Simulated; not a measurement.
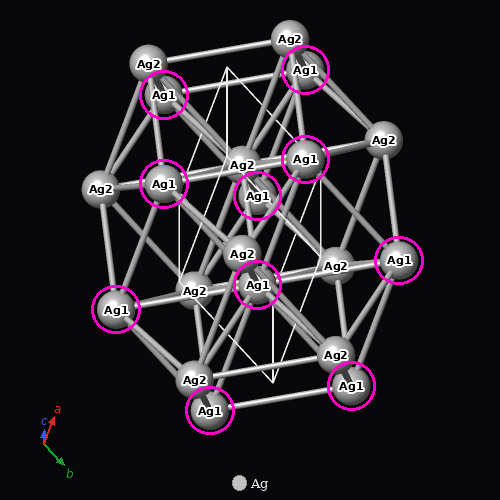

The system is Ag (P6_3/mmc, No. 194; 2 atoms in the cell); the picture shows the reference structure. Atom Ag1 is moved over a plane while all other atoms and the cell stay fixed (its periodic images move with it) (x along [1 0 0], y along [1 2 0], z along [0 0 1] of the conventional cell). First axis: shift of Ag1 along y. Second axis: shift of Ag1 along z. Grid: 5 × 5 points; 15 points were computed and 10 follow by symmetry. Points are written as (first, second). Energies: eV per cell, counted from the lowest grid point. The reference cell is the one listed in the database, not relaxed at this level. Level of theory: DFT PBEsol, scalar-relativistic, plane waves, PAW. Settings: cutoff 420 eV, k-mesh 18×18×10 in the order of the run's cell vectors, gaussian smearing 0.15 eV, no spin polarisation.

Its coordinates:

```
CELL_PARAMETERS angstrom
2.93000 0.00000 0.00000
-1.46500 2.53745 0.00000
0.00000 0.00000 4.79000
ATOMIC_POSITIONS crystal
Ag 0.33333 0.66667 0.25000
Ag 0.66667 0.33333 0.75000
```

Range: shift of Ag1 along y from −0.450 to 0.450 Å; shift of Ag1 along z from −0.450 to 0.450 Å.

What landscape does the calculation give?

The lowest grid point is at (0.000 Å, 0.000 Å). It is the only kind of minimum in the scanned range. The highest grid point, (0.450 Å, −0.450 Å), lies 0.91 eV above the lowest. Near the minimum the curvatures are about 0.75 and 4 eV/Å² along the soft and the stiff direction.

```tsv
shift of Ag1 along z ↓, shift of Ag1 along y →	−0.450	−0.225	0.000	0.225	0.450
0.450	0.70	0.58	0.53	0.61	0.91
0.225	0.18	0.14	0.11	0.15	0.28
0.000	0.04	0.01	0.00	0.02	0.11
−0.225	0.18	0.14	0.11	0.15	0.28
−0.450	0.70	0.58	0.53	0.61	0.91
```

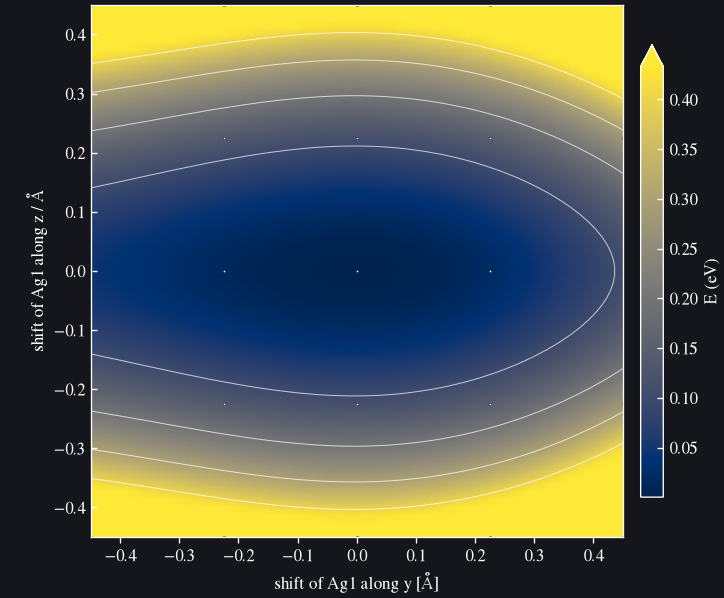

The picture shows a smooth colour map with a few white contour lines, dots at the grid points, one colour for all values above the top of the scale. Between grid points the surface is interpolated.
